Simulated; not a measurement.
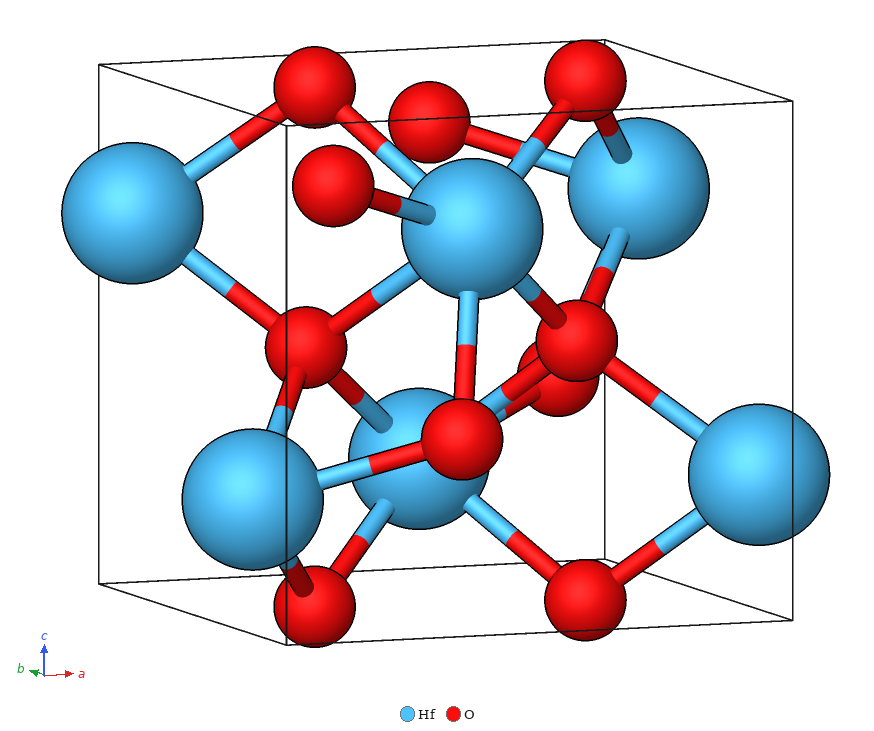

A ball-and-stick rendering, viewed slightly off an axis. The edges of the conventional unit cell are marked.

The box has a = 5.142 Å, b = 4.930 Å, c = 4.958 Å, α = 90.00°, β = 90.00°, γ = 90.00°.

The bonds drawn are Hf–O up to 2.58 Å (cut-off distances).

### Read off the composition.

HfO$_{2}$. The cell holds 4 Hf, 8 O, counting shared atoms by their share.

### Determine the space group.

Pca2_1 (No. 29), with Hf on 4a, O on 4a and O on 4a.

### Does the bonding give isolated units, chains, sheets or a framework?

The bonds build a three-dimensional framework.

Its origin is a structure listed in the Materials Project. The cell was then strained or its atoms displaced on purpose. The program was used for an electronic-structure calculation on it.

At this level of theory the cell isn't at rest (compressed, at 15 GPa), so its distances can differ from those at equilibrium, the more so the softer the solid.

The HSE06 single point behind this (12 atoms in its input) needed 92 s (wall time) on one NVIDIA H100 GPU, with 2 threads of AMD EPYC 7R13 (Zen 3). The host was shared, and the program was a development build.
